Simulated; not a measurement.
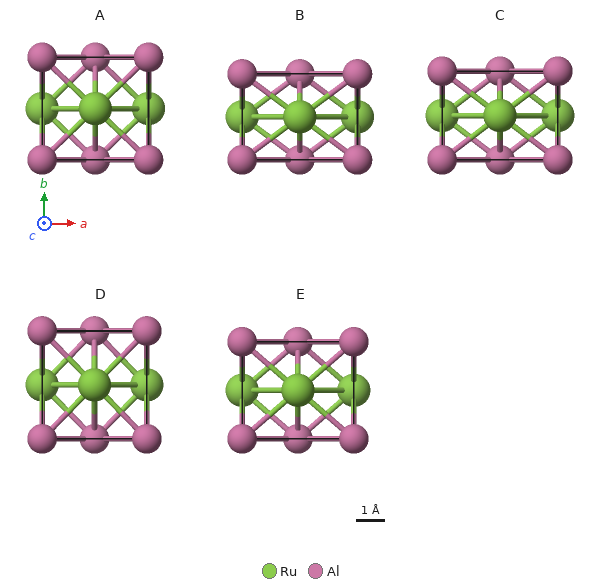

5 geometries from one relaxation of a crystal of Al$_{5}$Ru$_{3}$ (a generated structure, set up in Pmmm) (coarse preliminary run), in shuffled order. Style: ball-and-stick. Shown: the cell of the calculation, along the c axis.

Case: Ti → Ru on all its sites, cell and atoms relaxed.

Level of theory: DFT PBEsol, scalar-relativistic, plane waves, PAW. Set-up: plane-wave cutoff 420 eV; k-point mesh 6 × 6 × 4; occupations gaussian; smearing width 0.1 eV; no spin polarisation; cell and atoms relaxed; force threshold 0.05 eV/Å; at most 60 steps.

Q: Put them in the order of the run, from the start to the converged end.

A: D, A, E, C, B. They are steps 0, 1, 3, 5, 8, at +212 meV per atom, +140 meV per atom, +91.2 meV per atom, +14.6 meV per atom relative to the last. After 6 accepted moves (8 points after the start) the energy has fallen by 212 meV per atom. Largest force component: 0.81 eV/Å at the start, 0.028 eV/Å at the end. Pressure: −7.19 GPa at the start and 0.07 GPa at the end. The line search rejected the trial step at point 6 of the run, counted from 0. The SCF was repeated once at an unchanged geometry on a basis and grid sized afresh for the cell, which shifted the energy by 1.7 meV per atom at most. The largest moves relative to the cell, 0.071 Å, are those of Al atoms. Largest moves by element: Al 0.071 Å, Ru 0.002 Å. The drawn cell changes as follows: a 3.784 → 4.167 Å (+10.1 %), b 3.897 → 3.104 Å (−20.3 %), c 7.841 → 8.392 Å (+7.0 %); the volume changes by −6.1 %. Near-neighbour distances that change, for instance: Al–Al 2.771 → 3.058 Å, Ru–Ru 2.808 → 3.044 Å, Al–Ru 2.643 → 2.873 Å, Al–Ru 2.718 → 2.498 Å. The space group stays Pmmm (No. 47).

Timing: the PBEsol cell relaxation behind this (8 atoms in its input) took 68 s on 2 threads of Arm Neoverse V1, with a peak memory of 0.49 GiB. Launch command: `dft run input.yaml --threads 2 --pin off --max-ram 5120MiB --backend cpu --events-out ev --progress --plain --runs-dir out`. The host was shared, and the program was a development build.
